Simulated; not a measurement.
**CuSn$_{7}$O$_{16}$: geometry relaxation (part 1 of 2)**

The run: geometry relaxation of CuSn$_{7}$O$_{16}$ (defect cell, 24 atoms in the cell). Method and program: DFT PBE, scalar-relativistic, plane waves, PAW, spin-polarised.

The structure derives from a Materials Project entry. It belongs to a series of runs on one base structure; here: Cu on a Sn site (a), charge +0, atoms relaxed at the host's cell, started again with a moment of 3 μB.

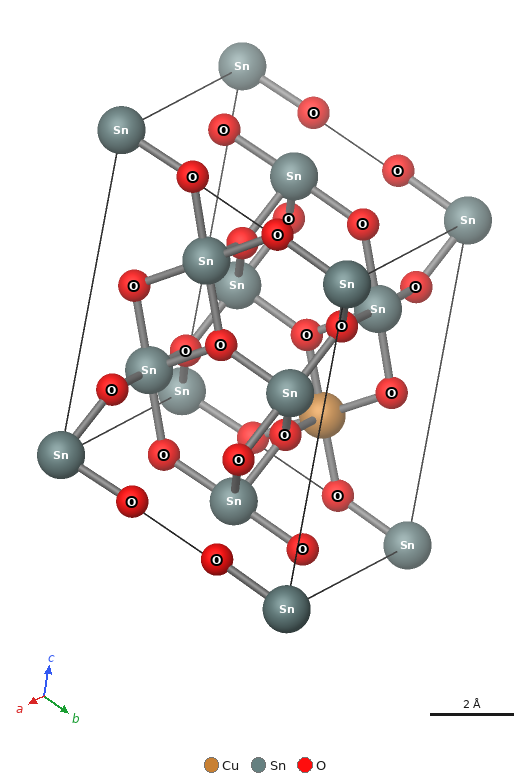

The starting structure (ball-and-stick view of the cell of the calculation, seen slightly off an axis). An atom can appear more than once, as a periodic image. Near neighbours in the periodic cell (some may lie outside the picture): Cu has 6 O at 2.01 to 2.09 Å; Sn has 6 O at 2.07 to 2.13 Å; O has 1 Cu at 2.01 to 2.09 Å and 2 Sn at 2.09 to 2.13 Å; O has 3 Sn at 2.07 to 2.10 Å.

The input:
```yaml
crystal:
  lattice:
    - [4.8271903452, -4.8271903452, 0.0]
    - [4.8271903452, 4.8271903452, 0.0]
    - [-4.8271903452, 0.0, 6.4763045089]
  atoms:
    - { symbol: Cu, position: [0.1249878109, 0.625336408, 0.2502948271], spin: 3.0 }
    - { symbol: Sn, position: [0.3713948637, 0.8717459174, 0.7431095696] }
    - { symbol: Sn, position: [0.6249745333, 0.1253345901, 0.2502891594] }
    - { symbol: Sn, position: [0.8785658431, 0.3789156003, 0.7574550181] }
    - { symbol: Sn, position: [0.4998382731, 0.5001888614, 4.0898e-06] }
    - { symbol: Sn, position: [0.7501207245, 0.7504776634, 0.5005702549] }
    - { symbol: Sn, position: [0.0022691124, 0.0026263169, 0.0048702694] }
    - { symbol: Sn, position: [0.2476626407, 0.2480462247, 0.4956777803] }
    - { symbol: O, position: [0.8190502374, 0.6253280594, 0.2502835091] }
    - { symbol: O, position: [0.0684368515, 0.876717297, 0.7530561479] }
    - { symbol: O, position: [0.320185002, 0.1253295723, 0.250277106] }
    - { symbol: O, position: [0.5656462263, 0.3739362908, 0.7475075935] }
    - { symbol: O, position: [0.4309312433, 0.625324953, 0.2502771594] }
    - { symbol: O, position: [0.6842959543, 0.8767123664, 0.7530538842] }
    - { symbol: O, position: [0.9297589305, 0.125327452, 0.2502762536] }
    - { symbol: O, position: [0.1815350626, 0.3739472476, 0.7475183059] }
    - { symbol: O, position: [0.0059276835, 0.3183801976, 0.0121717629] }
    - { symbol: O, position: [0.2440310597, 0.5564759216, 0.4883871411] }
    - { symbol: O, position: [0.4981232011, 0.8059720252, -0.0034344968] }
    - { symbol: O, position: [0.7518440106, 0.0596780208, 0.5040027779] }
    - { symbol: O, position: [0.0059217946, 0.694182735, 0.0121712834] }
    - { symbol: O, position: [0.2440583572, 0.9323352263, 0.4884139661] }
    - { symbol: O, position: [0.4981347415, 0.1909938354, -0.0034266853] }
    - { symbol: O, position: [0.7518401754, 0.4446939879, 0.5040047001] }
  host:
    lattice:
      - [4.8271903452, 0.0, 0.0]
      - [0.0, 4.8271903452, 0.0]
      - [0.0, 0.0, 3.2381522545]
    atoms:
      - { symbol: Sn, position: [0.5, 0.5, 0.5] }
      - { symbol: Sn, position: [0.0, 0.0, 0.0] }
      - { symbol: O, position: [0.1934234766, 0.8065765234, 0.5] }
      - { symbol: O, position: [0.8065765234, 0.1934234766, 0.5] }
      - { symbol: O, position: [0.3065765234, 0.3065765234, 0.0] }
      - { symbol: O, position: [0.6934234766, 0.6934234766, 0.0] }
basis:
  ecutwfc: 420
  xc_grid: 2
kpoints:
  mp_grid: { grid: [3, 3, 3], shift: [0.0, 0.0, 0.0] }
hamiltonian:
  xc: pbe
scf:
  occupations: { method: gaussian, width: 0.01 }
output:
  forces: true
  stress: false
  eigenvalues: true
  populations: true
  charged_corrections:
    defect_position: [0.125, 0.625, 0.25]
    epsilon: [[14.0248, 0.0, 0.0], [0.0, 14.0248, 0.0], [0.0, 0.0, 10.8937]]
  write_density: true
  write_potential: true
  elf: true
  volumetric_format: npy
magnetization:
  spin_polarized: true
relax:
  adjacent_minimum: "off"
  f_tol: 0.025
  max_steps: 45
```

Command:
```bash
dft run input.yaml --threads 4 --pin off --max-ram 10240MiB --backend cpu --events-out ev --progress --plain --runs-dir out
```

Log:
```
Warning: at least one further symmetry operation maps every atom of the structure, as the run holds it, onto an atom to within 2.99e-5 (fractional), and is not used: no operation is sought that the atoms, as the run holds them, miss by more than 2.00e-5, twice crystal.symmetry.tolerance (1.0e-5). The run uses 1 unitary operations. The run imposes no operation that its atoms and lattice do not hold. Figures that only the operations left out would make equal are not made equal, and some can differ by far more than the structure misses those operations by: interpolated phonon frequencies and what the tetrahedron methods give by atom among them (crystal.symmetry.tolerance lists what is known). If the more symmetric structure is meant (of a frozen-density pass: in the run whose state it reads), write the positions to more decimals or symmetrise them. If the atoms are displaced on purpose, the operation is rightly left out
Engine: dft, aarch64-unknown-linux-gnu
Pseudopotentials: kind: paw
Pseudopotential: Cu, paw, valence charge 19, recommended cutoff 420 eV (normal), Cu.paw
Pseudopotential: Sn, paw, valence charge 14, recommended cutoff 420 eV (normal), Sn.paw
Pseudopotential: O, paw, valence charge 6, recommended cutoff 420 eV (normal), O.paw
Functional definition: PBE
  parameter kappa = 0.804
  parameter beta = 0.06672455060314922
  exchange = pbe_x(kappa = kappa, mu = beta*pi^2/3)
  correlation = pbe_c(beta = beta)
Crystal: 24 atoms, lattice volume = 301.819 Å³
Basis set: ecut = 420 eV, 5921 PW (Γ), exchange–correlation on 96×96×108 points (8 copies of the dense FFT grid, shifted against one another)
Bands: 132, of which v1, the nominal top of the filled ones, is band 107 counted from 1 (106 counted from 0)
Symmetry: 1 space group operations
Space group: P1 (ITA 1), of the structure as read, at distance tolerance 6.7e-5 Å
Magnetic group: BNS 1.1 (UNI 1), of the structure as read, at distance tolerance 6.7e-5 Å
k-points: 14 of 27 (time reversal used)
Non-local potential: Cu, projectors of the file, l = 0: 3, l = 1: 2, l = 2: 3, l = 3: 1
Non-local potential: Sn, projectors of the file, l = 0: 2, l = 1: 2, l = 2: 2, l = 3: 2
Non-local potential: O, projectors of the file, l = 0: 2, l = 1: 2, l = 2: 1
PAW form: soft (Blöchl's): semilocal exchange-correlation on the pseudo side does not see the compensation charge
PAW one-centre angular grid: Cu, 590 points (default); XC on 64 Gauss nodes
PAW one-centre angular grid: Sn, 590 points (default); XC on 64 Gauss nodes
PAW one-centre angular grid: O, 110 points (default); XC on 64 Gauss nodes
Initial density: superposition of atomic densities (chi_scale 0.1, normalization cell, long waves kept (reshape's long-wave potential 0.03 eV rms))
Starting moments: Σ|m| = 3 μB on 1 of 24 sites
Initial wavefunctions: pseudopotential atomic-orbital guess
Functional: x = pbe(κ = 0.804, μ = 0.2195149727645171), c = pbe(β = 0.06672455060314922)
SCF iter   1: F=—  HF=-57868.677230 eV  |F-HF|=—  |Δ(HF+E_count)|=         —  Δρ=7.74e-2 (↑7.74e-2 ↓4.59e-2)  dr2=1.81e1  dr2_m=5.42e0  M=1.683 μB ∫|m|=1.721 μB  β_m=0.30  ethr=3.10e-3  ⟨swp⟩=5.0  Hψ=13196  notcnv=0  defer=206
preconditioner: auto → Kerker (q_TF=auto, 2.574 Å⁻¹)  [metal: Δε(μ)=0.008 eV  Ē_g=18.723 eV  σ=0.010 eV  W_gap=0.40  n_scr=84 (ndim 8)  ℏωp=30.6 eV  f_vac=0.000  D(μ)=24.52/eV (n_scr^D=286)]
spin=Collinear: Kerker preconditioning applied to the charge; magnetization (m = ρ↑ − ρ↓) channel mixes plain (no charge-response kernel on spin).
SCF iter   2: F=—  HF=-57867.716225 eV  |F-HF|=—  |Δ(HF+E_count)|=   9.61e-1  Δρ=7.49e-2 (↑4.50e-2 ↓7.49e-2)  dr2=7.48e0  dr2_m=7.90e0  M=1.164 μB ∫|m|=1.217 μB  β_m=0.30  ethr=3.10e-3  ⟨swp⟩=2.1  Hψ=6630  notcnv=0  defer=476
SCF iter   3: F=—  HF=-57867.460289 eV  |F-HF|=—  |Δ(HF+E_count)|=   2.56e-1  Δρ=5.26e-2 (↑5.26e-2 ↓2.40e-2)  dr2=7.09e0  dr2_m=2.25e0  M=1.000 μB ∫|m|=1.197 μB  β_m=0.30  ethr=3.10e-3  ⟨swp⟩=2.0  Hψ=6950  notcnv=0  defer=477
SCF iter   4: F=—  HF=-57866.801016 eV  |F-HF|=—  |Δ(HF+E_count)|=   6.59e-1  Δρ=2.58e-2 (↑2.58e-2 ↓2.07e-2)  dr2=6.94e-1  dr2_m=1.25e0  M=1.381 μB ∫|m|=1.433 μB  β_m=0.30  ethr=3.10e-3  ⟨swp⟩=2.2  Hψ=4985  notcnv=0  defer=470
SCF iter   5: F=—  HF=-57866.834660 eV  |F-HF|=—  |Δ(HF+E_count)|=   3.36e-2  Δρ=2.11e-2 (↑1.82e-2 ↓2.11e-2)  dr2=2.82e-1  dr2_m=9.82e-1  M=1.338 μB ∫|m|=1.382 μB  β_m=0.30  ethr=3.26e-4  ⟨swp⟩=2.0  Hψ=3468  notcnv=0  defer=470
SCF iter   6: F=—  HF=-57866.909326 eV  |F-HF|=—  |Δ(HF+E_count)|=   7.47e-2  Δρ=2.28e-2 (↑1.72e-2 ↓2.28e-2)  dr2=1.82e-1  dr2_m=1.08e0  M=0.859 μB ∫|m|=0.936 μB  β_m=0.30  ethr=1.32e-4  ⟨swp⟩=2.0  Hψ=4705  notcnv=0  defer=470
SCF iter   7: F=—  HF=-57866.976985 eV  |F-HF|=—  |Δ(HF+E_count)|=   6.77e-2  Δρ=1.79e-2 (↑1.57e-2 ↓1.79e-2)  dr2=6.06e-2  dr2_m=7.64e-1  M=0.569 μB ∫|m|=0.715 μB  β_m=0.30  ethr=8.56e-5  ⟨swp⟩=2.0  Hψ=3550  notcnv=0  defer=470
SCF iter   8: F=—  HF=-57867.043444 eV  |F-HF|=—  |Δ(HF+E_count)|=   6.65e-2  Δρ=1.46e-2 (↑1.13e-2 ↓1.46e-2)  dr2=4.76e-2  dr2_m=4.55e-1  M=0.582 μB ∫|m|=0.721 μB  β_m=0.30  ethr=2.85e-5  ⟨swp⟩=2.1  Hψ=6119  notcnv=0  defer=472
SCF iter   9: F=—  HF=-57867.075666 eV  |F-HF|=—  |Δ(HF+E_count)|=   3.22e-2  Δρ=1.15e-2 (↑1.15e-2 ↓1.02e-2)  dr2=8.84e-3  dr2_m=3.23e-1  M=0.408 μB ∫|m|=0.657 μB  β_m=0.30  ethr=2.24e-5  ⟨swp⟩=2.0  Hψ=4284  notcnv=0  defer=472
SCF iter  10: F=—  HF=-57867.096747 eV  |F-HF|=—  |Δ(HF+E_count)|=   2.11e-2  Δρ=8.65e-3 (↑8.65e-3 ↓8.32e-3)  dr2=1.81e-3  dr2_m=1.99e-1  M=0.407 μB ∫|m|=0.621 μB  β_m=0.30  ethr=4.15e-6  ⟨swp⟩=2.0  Hψ=5445  notcnv=0  defer=472
Mixer restart at iter 10: flushing history
spin-set hold released at iteration 10 (site moments contracting): the magnetisation degrees of freedom join the quasi-Newton model from the next iteration; the mixer history was flushed
SCF iter  11: F=—  HF=-57867.110514 eV  |F-HF|=—  |Δ(HF+E_count)|=   1.38e-2  Δρ=6.75e-3 (↑6.75e-3 ↓6.59e-3)  dr2=1.32e-3  dr2_m=1.23e-1  M=0.407 μB ∫|m|=0.593 μB  β_m=0.59  ethr=8.52e-7  ⟨swp⟩=2.0  Hψ=6258  notcnv=0  defer=472
SCF iter  12: F=—  HF=-57867.133685 eV  |F-HF|=—  |Δ(HF+E_count)|=   2.32e-2  Δρ=1.42e-3 (↑1.42e-3 ↓3.44e-4)  dr2=2.97e-3  dr2_m=2.09e-3  M=0.407 μB ∫|m|=0.507 μB  β_m=0.66  ethr=6.19e-7  ⟨swp⟩=2.3  Hψ=6556  notcnv=0  defer=472
SCF iter  13: F=—  HF=-57867.135137 eV  |F-HF|=—  |Δ(HF+E_count)|=   1.45e-3  Δρ=1.43e-3 (↑8.27e-4 ↓1.43e-3)  dr2=1.09e-2  dr2_m=4.25e-4  M=0.407 μB ∫|m|=0.500 μB  β_m=0.66  ethr=6.19e-7  ⟨swp⟩=2.0  Hψ=7015  notcnv=0  defer=472
SCF iter  14: F=—  HF=-57867.134111 eV  |F-HF|=—  |Δ(HF+E_count)|=   1.03e-3  Δρ=2.52e-4 (↑1.78e-4 ↓2.52e-4)  dr2=1.53e-4  dr2_m=1.16e-4  M=0.407 μB ∫|m|=0.495 μB  β_m=0.83  ethr=6.19e-7  ⟨swp⟩=2.0  Hψ=6547  notcnv=0  defer=472
SCF iter  15: F=—  HF=-57867.134190 eV  |F-HF|=—  |Δ(HF+E_count)|=   7.90e-5  Δρ=9.44e-5 (↑9.44e-5 ↓7.44e-5)  dr2=9.57e-5  dr2_m=1.08e-6  M=0.407 μB ∫|m|=0.491 μB  β_m=0.72  ethr=7.17e-8  ⟨swp⟩=2.0  Hψ=5722  notcnv=0  defer=472
SCF iter  16: F=—  HF=-57867.134178 eV  |F-HF|=—  |Δ(HF+E_count)|=   1.19e-5  Δρ=2.57e-5 (↑2.05e-5 ↓2.57e-5)  dr2=1.98e-5  dr2_m=4.74e-7  M=0.407 μB ∫|m|=0.491 μB  β_m=0.86  ethr=4.49e-8  ⟨swp⟩=2.0  Hψ=4440  notcnv=0  defer=472
SCF iter  17: F=—  HF=-57867.134179 eV  |F-HF|=—  |Δ(HF+E_count)|=   7.49e-7  Δρ=5.49e-5 (↑4.47e-5 ↓5.49e-5)  dr2=2.72e-5  dr2_m=1.15e-7  M=0.407 μB ∫|m|=0.491 μB  β_m=0.87  ethr=7.34e-9  ⟨swp⟩=19.4  Hψ=35172  notcnv=0
SCF iter  18: F=-57867.134174 eV  HF=-57867.134176 eV  |F-HF|=1.93e-6  |Δ(HF+E_count)|=   3.07e-6  Δρ=1.88e-5 (↑1.48e-5 ↓1.88e-5)  dr2=2.74e-6  dr2_m=4.21e-8  M=0.407 μB ∫|m|=0.491 μB  ethr=7.34e-9  ⟨swp⟩=9.5  Hψ=27110  notcnv=0
SCF 1 converged in 18 iterations: F = -57867.134174 eV  dr2 = 2.74e-6
  greatest PAW one-centre occupation: 1.000 electrons in one spin orbital (limit 2), on the Cu atom at site 0 (counted from 0), in its partial waves of l = 0
relax step   1: F+E_penalty+E_count = -57867.13417378 eV  Δ(F+E_penalty+E_count) = +0.000e0 eV  max|allowed force component| = 1.065e-2 eV/Å  Δτ_max = 0.0000 Å  (18 SCF iters, dr2 threshold 1.56e-5 eV, accepted)
Initial density: handed on by an earlier stage of this run
Starting moments: Σ|m| = 3 μB on 1 of 24 sites; this step starts from the density that it was given
Initial wavefunctions: those handed on with the density
iter 1 solved again at ethr=1.28e-9 eV; its pass at ethr=3.10e-3 eV (dr2=2.73e-6 eV) is discarded
SCF iter   1: F=—  HF=-57867.134176 eV  |F-HF|=—  |Δ(HF+E_count)|=         —  Δρ=1.88e-5 (↑1.47e-5 ↓1.88e-5)  dr2=2.73e-6  dr2_m=4.21e-8  M=0.407 μB ∫|m|=0.491 μB  β_m=0.30  ethr=1.28e-9  ⟨swp⟩=1.0  Hψ=8736  notcnv=0
preconditioner: auto → Kerker (q_TF=auto, 2.574 Å⁻¹)  [metal: Δε(μ)=0.010 eV  Ē_g=18.300 eV  σ=0.010 eV  W_gap=0.42  n_scr=84 (ndim 8)  ℏωp=30.6 eV  f_vac=0.044  D(μ)=26.87/eV (n_scr^D=316)]
spin=Collinear: Kerker preconditioning applied to the charge; magnetization (m = ρ↑ − ρ↓) channel mixes plain (no charge-response kernel on spin).
SCF iter   2: F=—  HF=-57867.134176 eV  |F-HF|=—  |Δ(HF+E_count)|=   8.97e-8  Δρ=6.37e-6 (↑4.40e-6 ↓6.37e-6)  dr2=5.69e-7  dr2_m=2.23e-8  M=0.407 μB ∫|m|=0.491 μB  β_m=0.31  ethr=1.28e-9  ⟨swp⟩=2.0  Hψ=4132  notcnv=0
SCF iter   3: F=—  HF=-57867.134176 eV  |F-HF|=—  |Δ(HF+E_count)|=   2.03e-8  Δρ=9.63e-6 (↑7.83e-6 ↓9.63e-6)  dr2=9.88e-7  dr2_m=1.62e-8  M=0.407 μB ∫|m|=0.491 μB  β_m=0.34  ethr=2.67e-10  ⟨swp⟩=2.0  Hψ=6081  notcnv=0
SCF iter   4: F=—  HF=-57867.134176 eV  |F-HF|=—  |Δ(HF+E_count)|=   4.26e-8  Δρ=2.51e-6 (↑2.51e-6 ↓2.41e-6)  dr2=2.72e-7  dr2_m=3.48e-9  M=0.407 μB ∫|m|=0.491 μB  β_m=0.47  ethr=2.67e-10  ⟨swp⟩=2.0  Hψ=3855  notcnv=0
SCF iter   5: F=—  HF=-57867.134176 eV  |F-HF|=—  |Δ(HF+E_count)|=   2.88e-8  Δρ=2.46e-6 (↑1.95e-6 ↓2.46e-6)  dr2=1.22e-7  dr2_m=3.17e-10  M=0.407 μB ∫|m|=0.491 μB  β_m=0.73  ethr=1.28e-10  ⟨swp⟩=1.4  Hψ=3266  notcnv=0
SCF iter   6: F=—  HF=-57867.134176 eV  |F-HF|=—  |Δ(HF+E_count)|=   3.89e-9  Δρ=3.19e-6 (↑2.64e-6 ↓3.19e-6)  dr2=1.09e-7  dr2_m=3.80e-10  M=0.407 μB ∫|m|=0.491 μB  β_m=0.67  ethr=4.69e-11  ⟨swp⟩=8.2  Hψ=20521  notcnv=0
SCF iter   7: F=-57867.134176 eV  HF=-57867.134176 eV  |F-HF|=7.71e-10  |Δ(HF+E_count)|=   1.76e-8  Δρ=7.36e-7 (↑6.96e-7 ↓7.36e-7)  dr2=4.39e-9  dr2_m=5.82e-11  M=0.407 μB ∫|m|=0.491 μB  ethr=4.69e-11  ⟨swp⟩=8.1  Hψ=20427  notcnv=0
SCF 2 converged in 7 iterations: F = -57867.134176 eV  dr2 = 4.39e-9
relax step   2: F+E_penalty+E_count = -57867.13417552 eV  Δ(F+E_penalty+E_count) = -1.739e-6 eV  max|allowed force component| = 1.057e-2 eV/Å  Δτ_max = 0.0000 Å  (7 SCF iters, accepted)
```

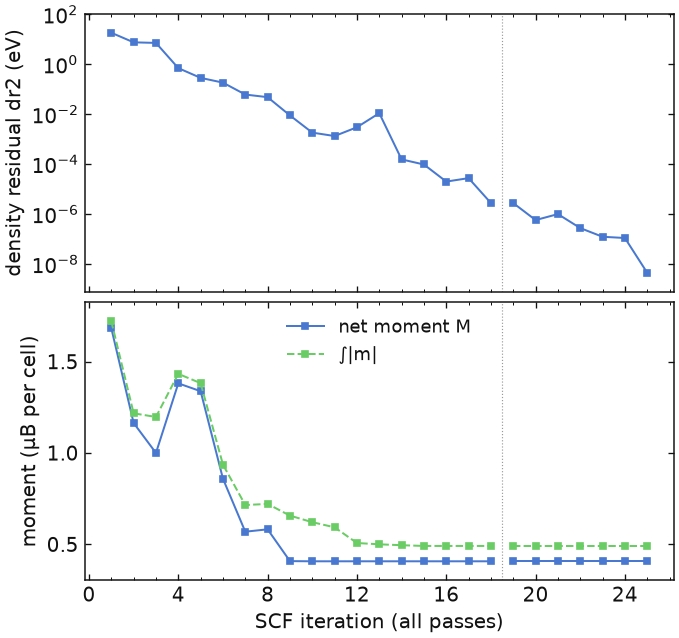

Convergence of the self-consistent field: density residual dr2 and magnetic moment against the SCF iteration. The dotted lines part the SCF passes of the relaxation: geometry steps, rejected trials and re-solves on a re-selected basis. The passes take 18 and 7 iterations. The net moment goes from 1.7 to 0.4 μB per cell.

```
SCF converged after 7 iterations
Magnetization: 0.4074 μB (106.7037 up, 106.2963 down)
Absolute magnetization: 0.4908 μB (∫|ρ↑−ρ↓|, with the PAW one-centre terms)
Spin contamination: 0.0121 ħ² per cell (⟨S²⟩ above its minimum at these occupations)
Per-site moments (μB) at R_I (Å): [(0.20926655746565587, 0.8273844430952842), (0.00018527586764839044, 0.8620024718531198), (5.5390054706780586e-5, 0.8582717812568125), (0.00018578326570706883, 0.8619721390042475), (-2.6455854719602393e-5, 0.8634853401419403), (-2.6437938499083106e-5, 0.8635256404677327), (0.0008723082107916315, 0.8555697880900509), (0.0008722233998608518, 0.8555421604937216), (-0.008555563682755729, 0.8615057088849031), (0.002554340053736354, 0.8631922471156012), (0.000319124066580667, 0.8555702615756622), (0.0025503098650877, 0.8632141200947541), (-0.008549010738304436, 0.8615630202690872), (0.0025528417242389415, 0.8631796075561193), (0.00031931584493536075, 0.8555421604937216), (0.0025518506028717886, 0.8631996576580331), (0.045176066680959415, 0.827426050428698), (0.04512341011658152, 0.8273844430952842), (0.0005388813911346285, 0.8659770872083802), (0.0005418906344724724, 0.8659252133448618), (0.045140317088419334, 0.8274512028003834), (0.04517901946411765, 0.8274982556210047), (0.0005393787191304357, 0.8659126128297436), (0.0005412771567959623, 0.8659725799544551)]
Free energy (F): -57867.134176 eV
Harris-Foulkes:  -57867.134176 eV  (|F-HF|=7.71e-10)
Internal energy: -57867.132832 eV  (E = F + TS)
E sigma→0 (E₀):  -57867.133504 eV
Entropy (-TS):   -0.001343 eV (-0.056 meV/atom)
Fermi energy:    8.264040 eV
--- Per-component energies (eV) ---
  E_band       = -1140.319712
  E_kinetic    = 4400.885477
  E_local      = -16706.891458  (includes V_loc(G=0)·N_el)
  E_nonlocal   = 940.502788
  E_hartree    = 8045.552956
  E_xc         = -3917.992356
  E_vxc        = -2262.034726  (∫ρ·V_xc dr)
  E_paw        = -33209.982410  (= ΣΔE_a)
  E_vpaw       = -3603.924776  (= ΣTr[D̂ρ^β])
  E_aug_tail   = 0.039467  (compensation charges beyond the density's cutoff)
  E_ewald      = -17419.247297
  E_smearing   = -0.001343  (= −TS)
  E_closure    = -0.000000  (closes the sum)
  Σ components = -57867.134176   (vs F -57867.134176, Δ=0.00e0)
--- Forces (eV/Å), atoms counted from 1 ---
  atom   1  Cu     0.00073932     0.00105203    -0.00118048
  atom   2  Sn     0.00053636     0.00086287     0.00027662
  atom   3  Sn     0.00028904    -0.00011693    -0.00112055
  atom   4  Sn    -0.00025570     0.00055415     0.00089038
  atom   5  Sn     0.00127683    -0.00028392     0.00873138
  atom   6  Sn     0.00016052    -0.00105966    -0.01056748
  atom   7  Sn     0.00028023    -0.00011047    -0.00678087
  atom   8  Sn     0.00005388    -0.00112156     0.00911508
  atom   9  O      0.00405646    -0.00378261     0.00071745
  atom  10  O     -0.00294958     0.00298508    -0.00566794
  atom  11  O     -0.00673458     0.00693231     0.00008448
  atom  12  O     -0.00139740     0.00206478     0.00526438
  atom  13  O     -0.00490246     0.00511257     0.00114193
  atom  14  O      0.00287233    -0.00283657    -0.00563433
  atom  15  O      0.00664616    -0.00646902    -0.00007991
  atom  16  O      0.00202183    -0.00153396     0.00486704
  atom  17  O      0.00135161     0.00137074     0.00162032
  atom  18  O      0.00350000     0.00337380    -0.00094559
  atom  19  O     -0.00431139    -0.00423123    -0.00032932
  atom  20  O     -0.00362827    -0.00355189     0.00040214
  atom  21  O     -0.00227389    -0.00235468     0.00180859
  atom  22  O     -0.00444798    -0.00426404    -0.00228319
  atom  23  O      0.00271841     0.00302781    -0.00073972
  atom  24  O      0.00439964     0.00438186     0.00040807
  max |Σ_I F_I| component: 1.51e-6 eV/Å
--- Band table (eV; the first three rows and the last of 28) ---
```

The PBE relaxation behind this (24 atoms in its input) took 3.2 min (wall time) on 4 threads of Arm Neoverse V1, with a peak memory of 1.6 GiB. The machine was shared, and the program was a development build.
